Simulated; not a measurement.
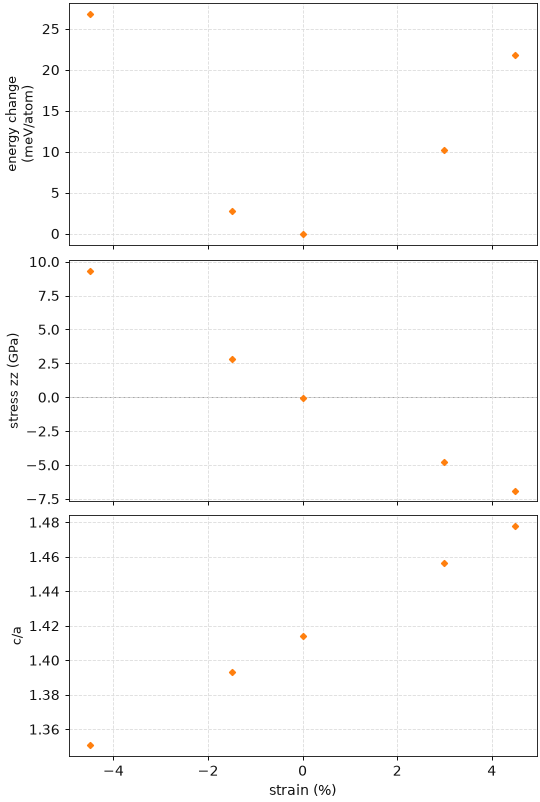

The plot gives the computed energy change, stress zz and c/a against strain for Sn₂Ir, space group Fm-3m (No. 225).

Cell as given: a = 4.501 Å, b = 4.501 Å, c = 6.365 Å, α = 90.00°, β = 90.00°, γ = 90.00°; 6 atoms.

Method: energy, stress and cell of a relaxed crystal along a series of strains, atoms and what the cell freedom names relaxed within the symmetry; stress is positive in compression; plane waves with PAW datasets, Γ-centred k mesh; energies extrapolated to zero smearing. Level: r2SCAN, no spin polarisation.

| setting | value |
| --- | --- |
| wave cutoff | 500 eV |
| k mesh | 8×8×6 |
| occupations | Gaussian |
| smearing width | 0.1 eV |
| strain kind | stretch along c with a and b held |
| cell freedom | cell held, only c stretched |

The points at strain −3.0 % and 1.5 % are left out of the plot. What values does the calculation give there?

```csv
strain (%),energy change (meV/atom),stress zz (GPa),c/a
-3.0,11.64,5.92,1.3718
1.5,2.73,-2.57,1.4354
```

Time and hardware: 7 timed runs behind this (r2SCAN single point; inputs of 6 atoms) took 51 to 55 s of wall time each (median 53 s), on one thread of Arm Neoverse V1. The hosts were shared, and the program was a development build.
